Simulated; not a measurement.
The coordinates of a crystal:

```xyz
24
Lattice="4.1526 0.0000 0.0000 0.0000 4.4719 0.0000 0.0000 0.0000 15.3447" Properties=species:S:1:pos:R:3 pbc="T T T"
Si    2.0763    1.1180   14.3805
Si    0.0000    3.3539   10.5795
Si    0.0000    1.1180   12.4376
Si    2.0763    3.3539    8.6366
O     3.0683    1.9065   13.3677
O     3.0683    2.5654    9.6495
O     1.0843    4.1425    9.6495
O     3.1144    0.2883    0.0000
O     3.4504    0.0000   11.5086
O     0.7022    2.2360   11.5086
O     1.0381    1.9477    0.0000
O     1.0843    0.3295   13.3677
Si    0.0000    3.3539    6.7081
Si    2.0763    1.1180    2.9071
Si    2.0763    3.3539    4.7652
Si    0.0000    1.1180    0.9643
O     0.9920    4.1425    5.6953
O     0.9920    0.3295    1.9771
O     3.1605    1.9065    1.9771
O     1.0381    2.5242    7.6724
O     1.3741    2.2360    3.8362
O     2.7785    0.0000    3.8362
O     3.1144    4.1836    7.6724
O     3.1605    2.5654    5.6953
```

Question: Describe what this structure looks like.

Answer: Formula: SiO2. It takes space group I2_12_12_1 (No. 24) on a body-centred orthorhombic lattice. The cell has 24 atoms, namely 8 Si, 16 O. Each Si atom is coordinated by four O in a distorted tetrahedral arrangement at 1.61 to 1.64 Å. The coordination shell of O holds two Si in a bent arrangement at 1.61 to 1.64 Å. The bonds build a three-dimensional framework.

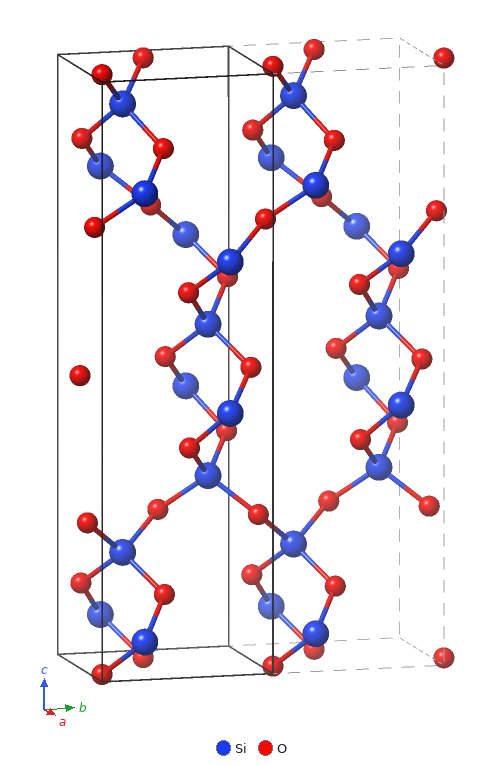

The figure gives a ball-and-stick picture of the atoms, viewed slightly off an axis. The picture spans 1×2×1 cells, one conventional unit cell being drawn with solid lines. Colours: silicon blue, oxygen red.

Its origin is a structure listed in the Materials Project. Earlier steps of the study, as a rule a relaxation of our own, may have changed the cell and positions, so they can lie some per cent off the listed ones. It was the input of a calculation with the program.

Cost: the LDA single point behind this (12 atoms in its input) took 20 s (wall time) on 2 threads of Intel Xeon Platinum 8488C (Sapphire Rapids), with a peak memory of 0.66 GiB. The command was `dft run input.yaml --threads 2 --pin off --max-ram 5120MiB --backend cpu --events-out ev --progress --plain --runs-dir out`. The host was shared, and the program was a development build.
